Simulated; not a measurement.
## Single-point calculation, with input and output: EuZn2Sb2 (part 2 of 2)

Continued. System: EuZn2Sb2 (P-3m1, 5 atoms in the cell). Method: DFT, PBE, plane waves, PAW, spin-polarised; cutoff 420 eV, 8×8×4 k-mesh, Gaussian smearing of 0.05 eV, collinear spins. The structure derives from a Materials Project entry.

Geometry of the input (Å; fractional positions):
```
4.5574  0.0000  0.0000
-2.2787  3.9468  0.0000
0.0000  0.0000  7.4476
Eu 0.0000  0.0000  0.0000
Sb 0.6667  0.3333  0.7364
Sb 0.3333  0.6667  0.2636
Zn 0.6667  0.3333  0.3598
Zn 0.3333  0.6667  0.6402
```

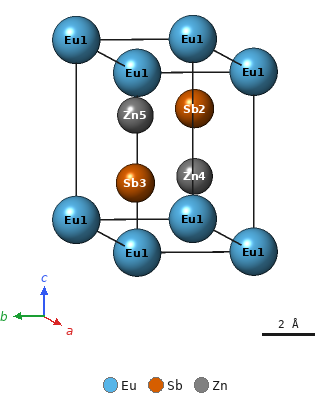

**Figure 1.** The structure (spheres-only view of the cell of the calculation, seen at an oblique angle; atoms are numbered from 1 in the order of the input). An atom can appear more than once, as a periodic image.

The program's output, continued:
```
SCF iter   1: F=—  HF=-28375.393419 eV  |F-HF|=—  |Δ(HF+E_count)|=         —  Δρ=3.19e-2 (↑3.19e-2 ↓1.89e-2)  dr2=3.63e0  dr2_m=4.50e-1  M=6.940 μB ∫|m|=7.116 μB  β_m=0.30  ethr=3.10e-3  ⟨swp⟩=6.9  Hψ=15929  notcnv=0  defer=76
Mixer restart at iter 1: flushing history
preconditioner: auto → Kerker (q_TF=auto, 2.454 Å⁻¹)  [metal: Δε(μ)=0.010 eV  Ē_g=10.520 eV  σ=0.050 eV  W_gap=0.12  n_scr=34 (ndim 8)  ℏωp=22.5 eV  f_vac=0.018  D(μ)=4.99/eV (n_scr^D=36)]
spin=Collinear: Kerker preconditioning applied to the charge; magnetization (m = ρ↑ − ρ↓) channel mixes plain (no charge-response kernel on spin).
SCF iter   2: F=—  HF=-28375.461692 eV  |F-HF|=—  |Δ(HF+E_count)|=   6.83e-2  Δρ=1.99e-2 (↑1.99e-2 ↓1.25e-2)  dr2=1.69e0  dr2_m=1.87e-1  M=6.929 μB ∫|m|=7.098 μB  β_m=0.46  ethr=3.10e-3  ⟨swp⟩=3.0  Hψ=5869  notcnv=0  defer=535
SCF iter   3: F=—  HF=-28375.743601 eV  |F-HF|=—  |Δ(HF+E_count)|=   2.82e-1  Δρ=1.16e-2 (↑1.16e-2 ↓5.96e-3)  dr2=6.87e-1  dr2_m=4.49e-2  M=6.945 μB ∫|m|=7.128 μB  β_m=0.53  ethr=2.39e-3  ⟨swp⟩=2.6  Hψ=4918  notcnv=0  defer=525
SCF iter   4: F=—  HF=-28375.934264 eV  |F-HF|=—  |Δ(HF+E_count)|=   1.91e-1  Δρ=4.42e-3 (↑4.42e-3 ↓2.79e-3)  dr2=1.20e-1  dr2_m=3.10e-3  M=6.958 μB ∫|m|=7.159 μB  β_m=0.69  ethr=9.67e-4  ⟨swp⟩=3.2  Hψ=7363  notcnv=0  defer=527
SCF iter   5: F=—  HF=-28375.963691 eV  |F-HF|=—  |Δ(HF+E_count)|=   2.94e-2  Δρ=2.02e-3 (↑2.02e-3 ↓1.79e-3)  dr2=2.73e-2  dr2_m=1.65e-3  M=6.967 μB ∫|m|=7.155 μB  β_m=0.73  ethr=1.69e-4  ⟨swp⟩=3.5  Hψ=7495  notcnv=0  defer=529
SCF iter   6: F=—  HF=-28375.952351 eV  |F-HF|=—  |Δ(HF+E_count)|=   1.13e-2  Δρ=6.95e-4 (↑6.23e-4 ↓6.95e-4)  dr2=7.59e-3  dr2_m=7.58e-5  M=6.966 μB ∫|m|=7.145 μB  β_m=0.86  ethr=3.84e-5  ⟨swp⟩=2.3  Hψ=5682  notcnv=0  defer=533
SCF iter   7: F=—  HF=-28375.953174 eV  |F-HF|=—  |Δ(HF+E_count)|=   8.23e-4  Δρ=8.34e-4 (↑8.34e-4 ↓3.81e-4)  dr2=2.08e-3  dr2_m=1.37e-4  M=6.963 μB ∫|m|=7.135 μB  β_m=0.93  ethr=1.07e-5  ⟨swp⟩=2.8  Hψ=6324  notcnv=0  defer=535
SCF iter   8: F=—  HF=-28375.954333 eV  |F-HF|=—  |Δ(HF+E_count)|=   1.16e-3  Δρ=2.27e-4 (↑2.27e-4 ↓1.47e-4)  dr2=3.57e-4  dr2_m=9.18e-6  M=6.960 μB ∫|m|=7.131 μB  β_m=0.97  ethr=2.93e-6  ⟨swp⟩=2.0  Hψ=6420  notcnv=0  defer=540
SCF iter   9: F=—  HF=-28375.954555 eV  |F-HF|=—  |Δ(HF+E_count)|=   2.22e-4  Δρ=1.06e-4 (↑1.06e-4 ↓8.82e-5)  dr2=8.76e-5  dr2_m=5.52e-7  M=6.960 μB ∫|m|=7.131 μB  β_m=0.98  ethr=5.03e-7  ⟨swp⟩=2.0  Hψ=6165  notcnv=0  defer=540
SCF iter  10: F=—  HF=-28375.957733 eV  |F-HF|=—  |Δ(HF+E_count)|=   3.18e-3  Δρ=4.80e-5 (↑4.80e-5 ↓3.78e-5)  dr2=9.29e-6  dr2_m=2.11e-7  M=6.960 μB ∫|m|=7.131 μB  β_m=0.99  ethr=1.23e-7  ⟨swp⟩=2.0  Hψ=5909  notcnv=0  defer=540
SCF iter  11: F=—  HF=-28375.957744 eV  |F-HF|=—  |Δ(HF+E_count)|=   1.12e-5  Δρ=1.48e-5 (↑1.48e-5 ↓1.47e-5)  dr2=2.12e-6  dr2_m=7.79e-9  M=6.960 μB ∫|m|=7.131 μB  β_m=1.00  ethr=1.31e-8  ⟨swp⟩=2.0  Hψ=5127  notcnv=0  defer=540
SCF iter  12: F=—  HF=-28375.957747 eV  |F-HF|=—  |Δ(HF+E_count)|=   3.20e-6  Δρ=1.70e-5 (↑1.70e-5 ↓8.31e-6)  dr2=9.44e-7  dr2_m=6.44e-8  M=6.960 μB ∫|m|=7.131 μB  β_m=0.84  ethr=2.98e-9  ⟨swp⟩=2.0  Hψ=5120  notcnv=0  defer=540
SCF iter  13: F=—  HF=-28375.957747 eV  |F-HF|=—  |Δ(HF+E_count)|=   1.16e-8  Δρ=4.37e-6 (↑4.37e-6 ↓3.56e-6)  dr2=8.13e-8  dr2_m=1.53e-9  M=6.960 μB ∫|m|=7.131 μB  β_m=0.84  ethr=1.33e-9  ⟨swp⟩=2.0  Hψ=6103  notcnv=0  defer=540
SCF iter  14: F=-28375.957747 eV  HF=-28375.957747 eV  |F-HF|=2.91e-9  |Δ(HF+E_count)|=   3.62e-8  Δρ=1.54e-6 (↑1.54e-6 ↓1.16e-6)  dr2=1.41e-8  dr2_m=2.30e-10  M=6.960 μB ∫|m|=7.131 μB  ethr=1.15e-10  ⟨swp⟩=15.5  Hψ=29969  notcnv=0
SCF 1 converged in 14 iterations: F = -28375.957747 eV  dr2 = 1.41e-8
  greatest PAW one-centre occupation: 1.000 electrons in one spin orbital (limit 2), on the Eu atom at site 0 (counted from 0), in its partial waves of l = 0
SCF converged after 14 iterations
Magnetization: 6.9604 μB (38.9802 up, 32.0198 down)
Absolute magnetization: 7.1364 μB (∫|ρ↑−ρ↓|, with the PAW one-centre terms)
Spin contamination: 0.0352 ħ² per cell (⟨S²⟩ above its minimum at these occupations)
Per-site moments (μB) at R_I (Å): [(6.826812721438244, 1.3541102698342964), (-0.02269284999036409, 1.1249432909334192), (-0.02269284999036391, 1.1249432909334192), (0.0005699992111076568, 1.1249432909334192), (0.0005699992111075396, 1.1249432909334192)]
Free energy (F): -28375.957747 eV
Harris-Foulkes:  -28375.957747 eV  (|F-HF|=2.91e-9)
Internal energy: -28375.956205 eV  (E = F + TS)
E sigma→0 (E₀):  -28375.956976 eV
Entropy (-TS):   -0.001542 eV (-0.308 meV/atom)
Fermi energy:    9.687114 eV
--- Per-component energies (eV) ---
  E_band       = -305.253824
  E_kinetic    = 1029.098440
  E_local      = -8866.642755  (includes V_loc(G=0)·N_el)
  E_nonlocal   = 2425.565799
  E_hartree    = 3807.381642
  E_xc         = -728.946195
  E_vxc        = -499.985505  (∫ρ·V_xc dr)
  E_paw        = -19195.959586  (= ΣΔE_a)
  E_vpaw       = -2008.057640  (= ΣTr[D̂ρ^β])
  E_aug_tail   = -0.000718  (compensation charges beyond the density's cutoff)
  E_ewald      = -6846.452831
  E_smearing   = -0.001542  (= −TS)
  E_closure    = -0.000000  (closes the sum)
  Σ components = -28375.957747   (vs F -28375.957747, Δ=0.00e0)
--- Forces (eV/Å), atoms counted from 1 ---
  atom   1  Eu     0.00000000    -0.00000000    -0.00000000
  atom   2  Sb     0.00000000    -0.00000000    -0.00431441
  atom   3  Sb    -0.00000000     0.00000000     0.00431441
  atom   4  Zn     0.00000000    -0.00000000     0.00324344
  atom   5  Zn    -0.00000000     0.00000000    -0.00324344
  max |Σ_I F_I| component: 2.78e-17 eV/Å
--- Stress (GPa, compression-positive) ---
        0.016960       0.000000      -0.000000
        0.000000       0.016960      -0.000000
       -0.000000      -0.000000       0.001444
  P = ⅓ Tr σ = 0.0118 GPa (0.118 kbar)
--- Band table (eV; the first three rows and the last of 70) ---
  k-point 0 ↑: bands = ["-31.7296", "-19.0180", "-19.0180", "-19.0179", "-19.0179", "-18.9840", "-18.9840", "-18.9825", "-18.9825", "-18.9816", "-18.9813", "-10.5883", "-10.4848", "-10.4848", "-1.1643", "-0.0004", "2.0578", "2.0578", "2.0901", "2.0901", "2.2076", "2.2076", "2.2607", "2.3324", "2.3324", "2.3698", "4.6470", "7.9694", "7.9694", "8.8181", "8.9929", "8.9929", "9.1896", "9.4219", "9.4219", "9.4793", "9.4808", "10.0521", "10.0521", "10.2568", "10.4893", "10.9292", "11.2447", "11.2447", "12.1097", "12.1097", "13.0198", "13.0198", "14.4276", "14.7276", "16.7401", "16.7401"]
  k-point 1 ↑: bands = ["-31.7296", "-19.0185", "-19.0185", "-19.0174", "-19.0174", "-18.9838", "-18.9838", "-18.9827", "-18.9827", "-18.9816", "-18.9813", "-10.5886", "-10.4848", "-10.4848", "-1.0457", "-0.1784", "2.0551", "2.0551", "2.0923", "2.0923", "2.2095", "2.2095", "2.2428", "2.2819", "2.3306", "2.3306", "5.1754", "8.1048", "8.1048", "8.3025", "8.8546", "8.8546", "8.9962", "9.4237", "9.4237", "9.4318", "9.4808", "9.6131", "9.7996", "9.7996", "10.8536", "11.2630", "11.2630", "11.8963", "12.4805", "12.4805", "13.3727", "13.3727", "13.6848", "15.7133", "15.7133", "15.7655"]
  k-point 2 ↑: bands = ["-31.7296", "-19.0187", "-19.0187", "-19.0172", "-19.0172", "-18.9835", "-18.9835", "-18.9830", "-18.9830", "-18.9815", "-18.9813", "-10.5888", "-10.4848", "-10.4848", "-0.8464", "-0.4363", "2.0526", "2.0526", "2.0944", "2.0944", "2.1793", "2.2113", "2.2113", "2.2671", "2.3287", "2.3287", "5.9567", "7.3174", "8.4573", "8.4573", "8.4736", "8.4736", "9.1239", "9.3466", "9.4253", "9.4253", "9.4735", "9.4808", "9.6476", "9.6476", "10.8859", "11.1913", "11.1913", "12.4229", "13.2491", "13.2491", "13.4808", "13.4808", "14.2735", "14.9231", "14.9341", "14.9341"]
  k-point 34 ↓: bands = ["-28.6419", "-19.0230", "-19.0222", "-19.0219", "-19.0205", "-18.9907", "-18.9904", "-18.9903", "-18.9887", "-18.9859", "-18.9858", "-8.2936", "-8.2648", "-8.2529", "0.0391", "0.2094", "2.1505", "2.1580", "2.1706", "2.1755", "2.1847", "2.2196", "2.2198", "2.2948", "2.4727", "2.5342", "4.4615", "4.5691", "6.2563", "6.8583", "7.6903", "8.1396", "11.0109", "11.2276", "12.5286", "12.9395", "13.2653", "13.7442", "13.9814", "14.0642", "14.1507", "14.2357", "14.2777", "14.3046", "14.3834", "14.4332", "14.9051", "15.5086", "15.5166", "16.2019", "16.6255", "17.0653"]
```

File v_z.tsv:
```
# z_ang	v_es[eV]	v_tot_up[eV]	v_tot_dn[eV]
# format = dft-planar-average/11
# xc	pbe
# density_cutoff_ev	1680
# datasets	Eu=:simpson_from_first_knot:soft	Sb=:simpson_from_first_knot:soft	Zn=:simpson_from_first_knot:soft
# lattice	4.557423974	0.000000000	0.000000000
# lattice	-2.278711987	3.946844938	0.000000000
# lattice	0.000000000	0.000000000	7.447562652
# sites	5
# site	63	0.000000000	0.000000000	0.000000000
# site	51	2.278711987	1.315614979	5.484734895
# site	51	-0.000000000	2.631229958	1.962827757
# site	30	2.278711987	1.315614979	2.679692865
# site	30	-0.000000000	2.631229958	4.767869787
0.000000	2.180794e0	-7.588204e0	-7.147256e0
0.148951	2.453192e0	-7.298205e0	-6.855547e0
0.297903	3.211460e0	-6.470813e0	-6.022722e0
0.446854	4.317776e0	-5.215999e0	-4.771520e0
0.595805	5.570908e0	-3.721033e0	-3.320527e0
0.744756	6.726285e0	-2.292297e0	-1.962415e0
0.893708	7.470623e0	-1.350751e0	-1.090358e0
1.042659	7.558345e0	-1.223274e0	-1.023279e0
1.191610	7.120356e0	-1.819813e0	-1.658706e0
1.340561	6.477490e0	-2.810080e0	-2.672861e0
1.489513	5.813113e0	-3.932963e0	-3.813564e0
1.638464	5.206918e0	-5.027847e0	-4.923950e0
1.787415	4.497311e0	-6.163738e0	-6.087002e0
1.936366	3.560211e0	-7.430280e0	-7.379694e0
2.085318	2.628396e0	-8.651744e0	-8.617634e0
2.234269	1.928806e0	-9.554789e0	-9.536782e0
2.383220	1.611879e0	-9.876906e0	-9.871191e0
2.532171	1.825536e0	-9.441753e0	-9.443593e0
2.681123	2.649581e0	-8.208105e0	-8.215091e0
2.830074	3.999367e0	-6.309278e0	-6.321321e0
2.979025	5.624538e0	-4.004087e0	-4.017959e0
3.127976	7.225672e0	-1.632359e0	-1.644301e0
3.276928	8.669459e0	5.753483e-1	5.693209e-1
3.425879	9.929900e0	2.418705e0	2.422881e0
3.574830	1.082109e1	3.614603e0	3.636034e0
3.723781	1.113067e1	4.018147e0	4.050156e0
3.872733	1.082109e1	3.614603e0	3.636034e0
4.021684	9.929900e0	2.418705e0	2.422881e0
4.170635	8.669459e0	5.753483e-1	5.693209e-1
4.319586	7.225672e0	-1.632359e0	-1.644301e0
4.468538	5.624538e0	-4.004087e0	-4.017959e0
4.617489	3.999367e0	-6.309278e0	-6.321321e0
4.766440	2.649581e0	-8.208105e0	-8.215091e0
4.915391	1.825536e0	-9.441753e0	-9.443593e0
5.064343	1.611879e0	-9.876906e0	-9.871191e0
5.213294	1.928806e0	-9.554789e0	-9.536782e0
5.362245	2.628396e0	-8.651744e0	-8.617634e0
5.511196	3.560211e0	-7.430280e0	-7.379694e0
5.660148	4.497311e0	-6.163738e0	-6.087002e0
5.809099	5.206918e0	-5.027847e0	-4.923950e0
5.958050	5.813113e0	-3.932963e0	-3.813564e0
6.107001	6.477490e0	-2.810080e0	-2.672861e0
6.255953	7.120356e0	-1.819813e0	-1.658706e0
6.404904	7.558345e0	-1.223274e0	-1.023279e0
6.553855	7.470623e0	-1.350751e0	-1.090358e0
6.702806	6.726285e0	-2.292297e0	-1.962415e0
6.851758	5.570908e0	-3.721033e0	-3.320527e0
7.000709	4.317776e0	-5.215999e0	-4.771520e0
7.149660	3.211460e0	-6.470813e0	-6.022722e0
7.298611	2.453192e0	-7.298205e0	-6.855547e0
```

Summary:

- outcome: converged
- space group (tolerance 0.01 Å): P-3m1 (164)
- electrons treated: 71
- free energy: −28375.9577 eV
- Fermi energy: 9.687 eV
- net moment of the cell: 6.96 μB
- integrated absolute moment: 7.14 μB
- pressure: 0.01 GPa
- largest force (length of the vector): 0.004 eV/Å
- hardware: 4 threads of Arm Neoverse V2, 24 GiB of memory available, shared host
- wall time: 17 s (CPU time 66 s)
- peak memory: 0.75 GiB

Settings noted for this run: scf.n_extra_bands = 16.
